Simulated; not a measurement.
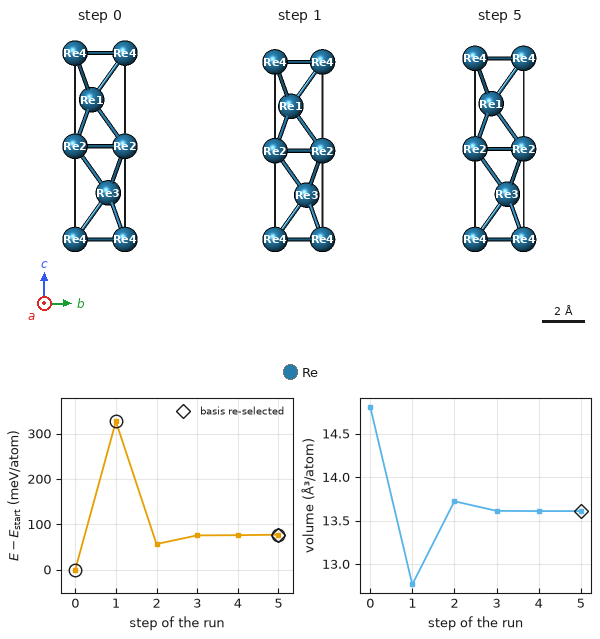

Frames of a relaxation of solid Re (set up in P6_3/mmc), marked on the history of the run. Style: ball-and-stick. Shown: the cell of the calculation, along the a axis.

The run lets cell and atoms move.

Level of theory: Kohn-Sham DFT of a periodic cell, PBEsol, built-in PAW.

Input
```yaml
crystal:
  lattice:
    - [2.7663873939, 0.0, 0.0]
    - [-1.3831936969, 2.3957617598, 0.0]
    - [0.0, 0.0, 8.93884516]
  atoms:
    - { symbol: Re, position: [0.6666666667, 0.3333333333, 0.75] }
    - { symbol: Re, position: [0.0, 0.0, 0.5] }
    - { symbol: Re, position: [0.3333333333, 0.6666666667, 0.25] }
    - { symbol: Re, position: [0.0, 0.0, 0.0] }
hamiltonian:
  xc: pbesol
  pseudopotentials: { kind: paw }
kpoints:
  mp_grid: { grid: [11, 11, 3] }
scf:
  occupations: { method: fermi_dirac, width: 0.05 }
output:
  forces: true
  stress: true
  eigenvalues: true
relax:
  f_tol: 0.01
  max_steps: 40
  cell: { stress_tol: 0.05, p_target: 30.0 }
```

Launched with:
```bash
dft run input.yaml --threads 2 --pin off --max-ram 5632MiB --backend cpu --events-out ev --progress --plain --runs-dir out
```

Q: What happens along the run?

A: The energy rises by 77.1 meV per atom in 4 accepted moves (5 points after the start). With the target pressure of 30 GPa, the enthalpy E + pV changes by −148 meV per atom. All forces vanish by symmetry, so only the cell relaxes. The pressure goes from −6.76 to 29.99 GPa. At 1 point the geometry stayed and the basis and grid were re-selected for the new cell (energy shift of 1.1 meV per atom at most each time). The atoms keep their places relative to the cell (all moves are under 0.005 Å). The drawn cell changes as follows: a = b 2.766 → 2.690 Å (−2.8 %), c 8.939 → 8.689 Å (−2.8 %); the volume changes by −8.1 %. Some distances before and after: Re1–Re1 2.766 → 2.690 Å, Re1–Re2 2.747 → 2.670 Å. The space group stays P6_3/mmc (No. 194). Energy changes below include the shifts from bases selected anew. From step 0 to 1: volume −13.8 %, energy +327 meV per atom. From step 1 to 5: volume +6.6 %, energy −250 meV per atom.

The PBEsol cell relaxation behind this (4 atoms in its input) took 15 s (wall time) on 2 threads of Intel Xeon Platinum 8259CL (Skylake/Cascade Lake), with a peak memory of 0.43 GiB. The host was shared, so the time is rough. The program was a development build.
